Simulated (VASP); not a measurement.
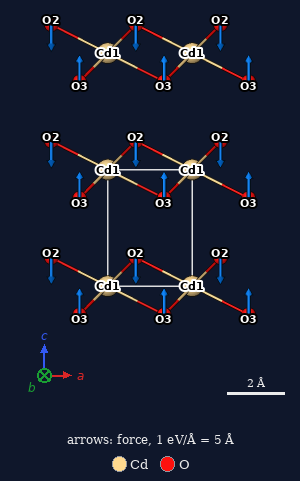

Starting geometry of crystalline CdO2 (set up in P-3m1) with the computed forces as blue arrows. A ball-and-stick model of the cell of the calculation, repeated 1 × 1 × 2 with one cell outlined, seen along the b axis.

The run lets cell and atoms move.

Method: Kohn-Sham DFT of a periodic cell, PBEsol, VASP PAW PBE potentials, recommended in VASP.

Input file:
```
ALGO     = Fast           # electronic algorithm
EDIFF    = 1E-6           # SCF threshold, eV
EDIFFG   = -0.005         # ionic threshold
ENCUT    = 600            # plane-wave cutoff, eV
GGA      = PS             # functional
IBRION   = 2              # ionic algorithm
ISIF     = 3              # what is computed and relaxed
ISMEAR   = -1             # smearing method
LASPH    = True           # aspherical terms in the spheres
LCHARG   = False          # write CHGCAR
LREAL    = False          # projectors in reciprocal space
LWAVE    = False          # write WAVECAR
NELM     = 80             # most SCF steps
NSW      = 60             # ionic steps
PREC     = Accurate       # precision mode
SIGMA    = 0.05           # smearing width, eV
```

Launched with:
```bash
cat potpaw_PBE.64/Cd/POTCAR potpaw_PBE.64/O/POTCAR > POTCAR
mpirun -np 1 vasp_std > vasp.out
```

**What follows when this structure is relaxed?**

It isn't relaxed: the largest force vector, on O atoms, is 0.20 eV/Å. Measured relative to the changing cell, the final displacements run against the starting forces (cosine between the two patterns −1.00). After 16 geometry steps the energy has fallen by 0.296 eV per cell of the calculation. The largest force component goes from 0.2 to 0.0021 eV/Å. Pressure: −9.42 GPa at the start and −0.04 GPa at the end. The largest moves relative to the cell, 0.15 Å, are those of O2 and O3. O2 goes along +c. Cd stays in place. The drawn cell changes as follows: a = b 3.476 → 3.370 Å (−3.1 %), c 4.148 → 3.596 Å (−13.3 %); the volume changes by −18.5 %. Some distances before and after: Cd1–O2 2.248 → 2.199 Å. The space group stays P-3m1 (No. 164). The volume changes by over a tenth within one run on a fixed set of plane waves, so the end point should be relaxed again from the new cell. It ran on 1 thread of Intel(R) Xeon(R) Platinum 8488C (Sapphire Rapids), with other jobs on the host.

Run time: the PBEsol cell relaxation behind this (3 atoms in its input) took 4.3 min on one MPI rank of Intel Xeon Platinum 8488C (Sapphire Rapids). The machine was shared with other jobs.
